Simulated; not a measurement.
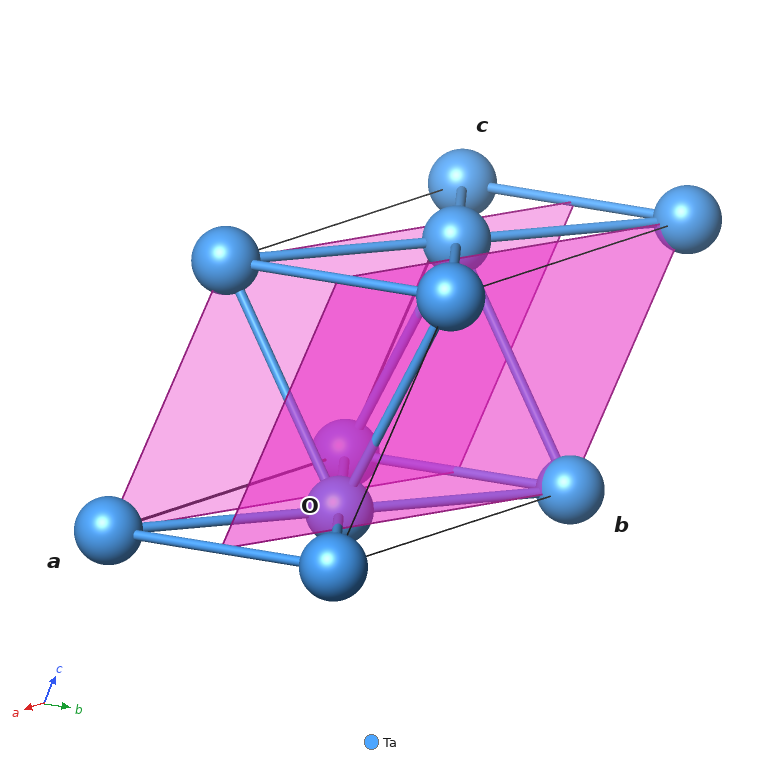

Crystal: Ta, the end point of a relaxation (final pressure about -7.7 GPa) with DFT r2SCAN, scalar-relativistic, plane waves, PAW. Every member of one family of equally spaced planes, hx + ky + lz = a whole number, that cuts the unit cell is shaded (one member passes through the origin O, touching the cell only at an edge or corner). The drawing is computed from the coordinates (standard cell, symmetry found to 0.002 Å).

a = 4.622 Å, b = 3.095 Å, c = 3.526 Å, α = 90.00°, β = 130.53°, γ = 90.00°.

> What are the Miller indices?

(1 2 0); the opposite sign names the same planes. The member next to the origin meets the axes a at 1, b at 1/2, c never.

> What is the spacing?

d = 1.416 Å.

> Which atoms of the cell lie in these planes (within 0.03 Å)?

1 of the 2 Ta.

The r2SCAN cell relaxation behind this took 4 min on one thread (processor not recorded). The program was a development build.
